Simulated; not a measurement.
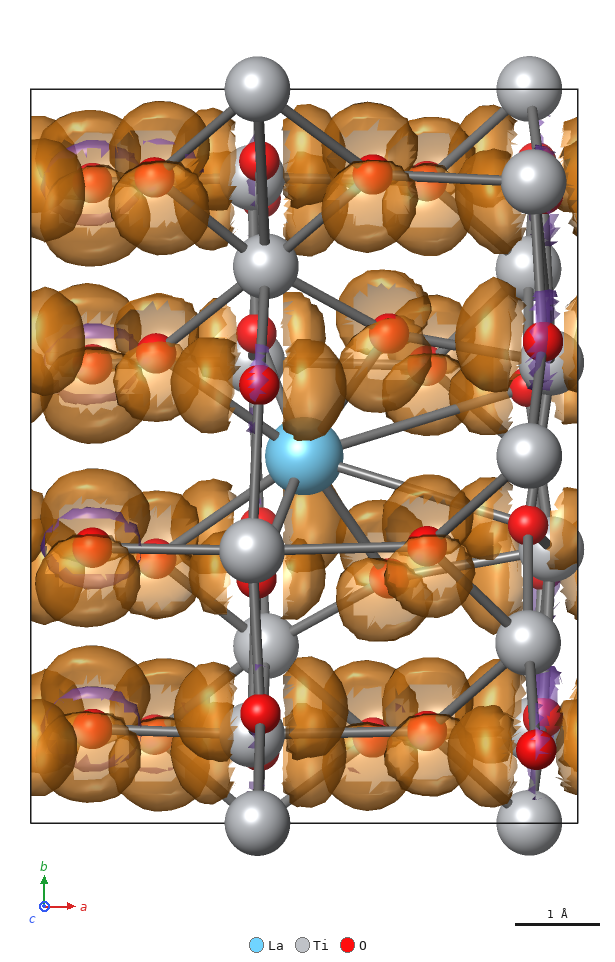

The picture shows: La on a titanium site in TiO2 (48-site supercell, charge −1 at the neutral defect's positions). Change of density from the neutral defect, for each electron added, positive where density is gained: orange surfaces at +0.004 and purple ones at −0.004 1/Å³, in the supercell (defect at the centre) seen along the c axis (the regions close to the nuclei are left out). Cores are masked to 1.0 Å (La), 1.0 Å (Ti) and 0.6 Å (O).

Host space group Imma; k mesh 2×2×2, Gaussian smearing of 0.05 eV; spin-polarised; the charge is compensated by a uniform background, with no correction for the cell's size. The La atom has relaxed 0.5 Å away from where it was put; distances are from its end position. The host cell comes from a database of computed structures, not from a measurement. Periodic copies of the defect are only 6.6 Å apart, so its states may overlap. The defect started at one place with small seeded moments; other sites and spin states weren't tried.

These are results of an electronic-structure code, DFT PBE, scalar-relativistic, plane waves, PAW, not measurements.

Core electrons are frozen (PAW), so the fields are smoothed inside the atomic spheres.

### Where does the charge come from or go?

The map is the change of the whole density, so it holds the host's screening as well as the carrier: under 10 % of it stands above the even share that like atoms far from the site hold, and about 15 % lies on the seven atoms within 2.5 Å of the site, out of 48.
- Shares are sums over atomic cells sized by the Bader volumes.
- Neither charge state keeps a moment in this calculation; in the one with an odd electron count both spins share partly filled bands, which isn't shown to be the ground state.
- The neutral cell has no gap at its Fermi level: its highest electrons sit in a partly filled band, so moments needn't be whole; PBE's narrow gaps, its spreading of carriers and the small cell can add to this.

Cost: 4 timed runs behind this (inputs of 48 atoms) took 9 s to 3.3 min of wall time each, on 4 threads of Intel Xeon 6975P-C (Granite Rapids). Launch command: `dft run input.yaml --threads 4 --pin off --max-ram 10240MiB --backend cpu --events-out ev --progress --plain --runs-dir out`. The machines were shared with other jobs. The program was a development build.
